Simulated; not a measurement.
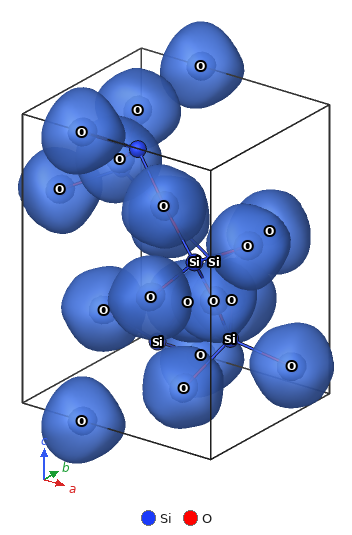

*SiO2. Isosurface of the ELF at 0.65 (blue), seen slightly off an axis. Core shells and regions of very low density are left out. Sticks mark near contacts.*

Space group P6₅22; a cell that goes back to a database of computed crystals (as listed there, or changed since), not necessarily the ambient phase.

Computed with DFT, r2SCAN, plane-wave PAW, default files, scalar-relativistic, frozen cores.

Core electrons are frozen (PAW), and the valence fields are smoothed inside the atomic spheres.

Input

```
crystal:
  lattice:
    - [7.3005505184, 0.0, 0.0]
    - [-3.6502752592, 6.3224622106, 0.0]
    - [0.0, 0.0, 7.00512373]
  atoms:
    - { symbol: Si, position: [0.53385836, 0.76692918, 0.4166666667] }
    - { symbol: Si, position: [0.46614164, 0.23307082, 0.9166666667] }
    - { symbol: Si, position: [0.23307082, 0.46614164, 0.75] }
    - { symbol: Si, position: [0.76692918, 0.23307082, 0.5833333333] }
    - { symbol: Si, position: [0.76692918, 0.53385836, 0.25] }
    - { symbol: Si, position: [0.23307082, 0.76692918, 0.0833333333] }
    - { symbol: O, position: [0.61232604, 0.38767396, 0.0833333333] }
    - { symbol: O, position: [0.0, 0.68289712, 0.1666666667] }
    - { symbol: O, position: [0.77534792, 0.38767396, 0.4166666667] }
    - { symbol: O, position: [0.68289712, 0.68289712, 0.3333333333] }
    - { symbol: O, position: [0.31710288, 0.31710288, 0.8333333333] }
    - { symbol: O, position: [0.61232604, 0.22465208, 0.75] }
    - { symbol: O, position: [0.22465208, 0.61232604, 0.9166666667] }
    - { symbol: O, position: [0.31710288, 0.0, 0.0] }
    - { symbol: O, position: [0.0, 0.31710288, 0.6666666667] }
    - { symbol: O, position: [0.38767396, 0.77534792, 0.25] }
    - { symbol: O, position: [0.38767396, 0.61232604, 0.5833333333] }
    - { symbol: O, position: [0.68289712, 0.0, 0.5] }
kpoints:
  mp_grid: { grid: [4, 4, 3] }
scf:
  occupations: { method: fermi_dirac, width: 0.02 }
hamiltonian:
  xc: r2scan
  pseudopotentials: { kind: paw, frozen_core: stored }
output:
  forces: true
  stress: true
  populations: true
  efg: { quadrupole_moments_barn: { O: -0.02558 } }
  write_density: true
  write_potential: true
  elf: true
  volumetric_format: npy
```

Launched as:

```sh
dft run input.yaml --threads 1 --pin off --max-ram 3072MiB --backend cpu --events-out ev --progress --plain --runs-dir out
```

Below, planes, directions and counts refer to the conventional cell (a = 7.30 Å, b = 7.30 Å, c = 7.01 Å, α = 90.00°, β = 90.00°, γ = 120.00°).

Where are the electrons localised?

Answer. The surface consists of twelve regions on O in which the atom's valence shell and bonds are merged, counted in one cell of 18 atoms. Regions shared between cells count once. Profiles from the grid: Si–O (1.60 Å): the ELF peaks at about 0.85 between the atoms (a polar covalent bond).

Metal or insulator at this level of theory?

Answer. It is gapped, with a Kohn–Sham gap of 6.4 eV on the k-point mesh (the band edges may lie off the mesh, which would make the gap smaller).

Timing: the run behind this (18 atoms in its input) took 40 s on one thread of Intel Xeon Platinum 8259CL (Skylake/Cascade Lake), with a peak memory of 1.2 GiB. The host was shared, and the program was a development build.
